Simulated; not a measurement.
Consider MgO.

```cif
data_structure
_symmetry_space_group_name_H-M 'P 1'
_symmetry_Int_Tables_number 1
_cell_length_a 3.4841
_cell_length_b 3.4841
_cell_length_c 4.0840
_cell_angle_alpha 90.000
_cell_angle_beta 90.000
_cell_angle_gamma 120.000
_cell_volume 42.93
loop_
_atom_site_label
_atom_site_type_symbol
_atom_site_fract_x
_atom_site_fract_y
_atom_site_fract_z
_atom_site_occupancy
Mg1 Mg 0.66667 0.33333 0.75000 1
Mg2 Mg 0.33333 0.66667 0.25000 1
O1 O 0.66667 0.33333 0.25000 1
O2 O 0.33333 0.66667 0.75000 1
```

Space group P6₃/mmc; a cell that goes back to a database of computed crystals (as listed there, or changed since), not necessarily the ambient phase; started from the database structure prototype, which need not be the ambient phase; changed on purpose from its base cell (uniaxial z strain -2.4%); computed pressure about 4 GPa in this cell.

Theory: DFT, r2SCAN, plane waves, PAW.

Q: What will maps of the valence pseudo-density and electron localisation function show?

A: Mg–O (2.01 Å): the density is about 0.41 e/Å³ at the midpoint; the ELF peaks at about 0.85 in the valence shell of O, 0.7 Å from its nucleus, and is about 0.35 at the midpoint: a largely ionic contact.

Q: Metal or insulator at this level of theory?

A: It is gapped, with a Kohn–Sham gap of 4.2 eV on the k-point mesh, an upper bound to the gap of this method.

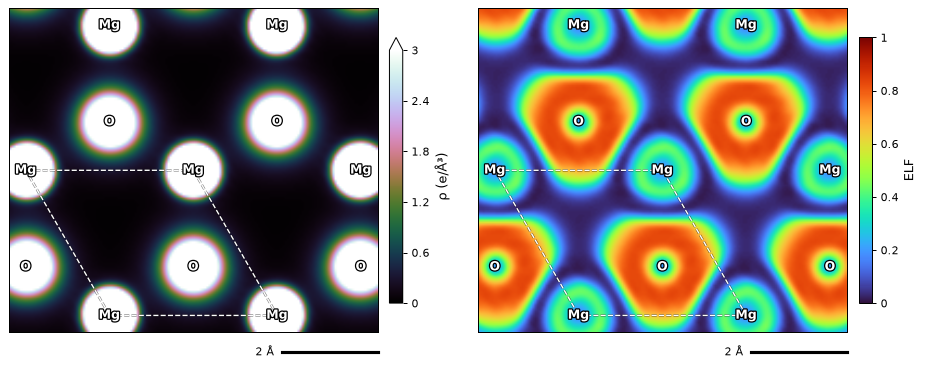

Computed valence pseudo-density and electron localisation function on the (001) plane of the conventional cell, in this order. 

Core electrons are frozen (PAW), and the valence fields are smoothed inside the atomic spheres.

The r2SCAN single point behind this (4 atoms in its input) needed 3.4 s on 4 threads of Arm Neoverse V1, with a peak memory of 0.46 GiB. Command: `dft run input.yaml --threads 4 --pin off --max-ram 4608MiB --backend cpu --events-out ev --progress --plain --runs-dir out`. The host was shared, so the time is rough. The program was a development build.
